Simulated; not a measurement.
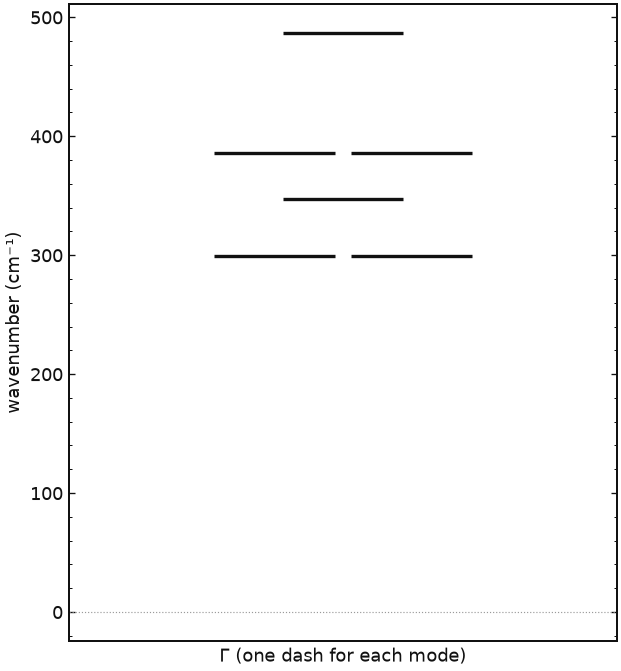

The plot gives the computed zone-centre optical phonon frequencies (the three acoustic modes are left out) for Si₂W, space group I4/mmm (No. 139).

Structure:
```cif
data_structure
_symmetry_space_group_name_H-M 'P 1'
_symmetry_Int_Tables_number 1
_cell_length_a 4.4273
_cell_length_b 4.4273
_cell_length_c 4.4273
_cell_angle_alpha 138.654
_cell_angle_beta 138.654
_cell_angle_gamma 59.904
_cell_volume 37.48
loop_
_atom_site_label
_atom_site_type_symbol
_atom_site_fract_x
_atom_site_fract_y
_atom_site_fract_z
_atom_site_occupancy
Si1 Si 0.33341 0.33341 0.00000 1
Si2 Si 0.66659 0.66659 0.00000 1
W1 W 0.00000 0.00000 0.00000 1
```

Method: harmonic phonon frequencies at the zone centre with atoms at rest in the given cell, without the long-range term of polar modes, the three translations left out, imaginary frequencies are negative; plane waves with PAW datasets, Γ-centred k mesh. Level: PBEsol, no spin polarisation.

```csv
setting,value
wave cutoff,420 eV
k mesh,18×18×18
occupations,Fermi–Dirac
smearing width,0.15 eV
pressure,18 GPa
phonon method,linear response
```

This calculation gives: highest mode 486.6 cm⁻¹ and lowest optical mode 299.2 cm⁻¹.

Now the cell is compressed by 4.9 % in volume, to 11.88 Å³/atom, with shape and atoms relaxed (pressure 35 GPa against 18). The second calculation uses k mesh 20×20×20. How do these quantities change?

The highest mode rises from 486.6 to 518.2 cm⁻¹ (+6.5 %) and the lowest optical mode rises from 299.2 to 326.8 cm⁻¹ (+9.2 %). The shift of the highest mode amounts to a Grüneisen parameter of 1.25.

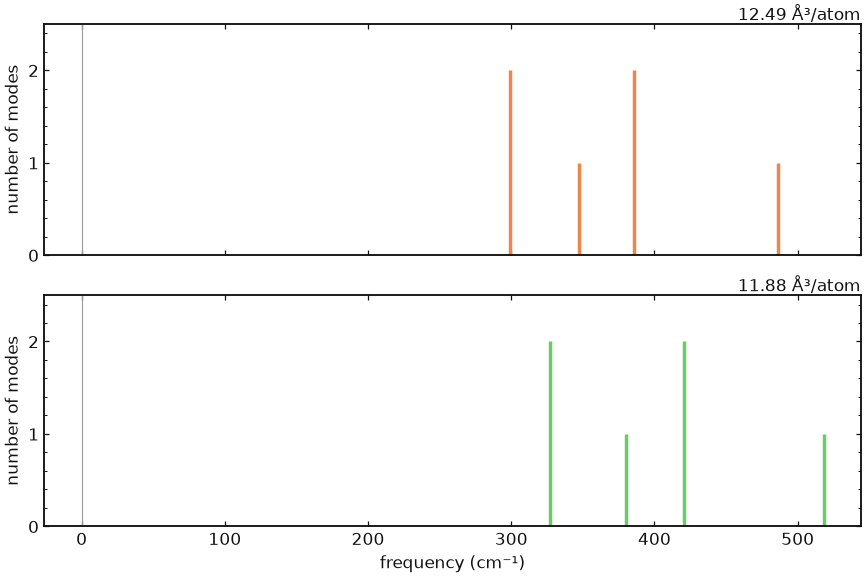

The two results together.

For both, limits of the calculation: metal sensitive to the k mesh.

Timing: of two timed runs behind this (PBEsol phonon), the shorter took 2.3 min of wall time and the longer 3.1 min, on one thread of Intel Xeon 6975P-C (Granite Rapids). Launch command: `dft run input.yaml --threads 1 --pin off --max-ram 3072MiB --backend cpu --events-out ev --progress --plain --runs-dir out`. The hosts were shared, and the program was a development build.
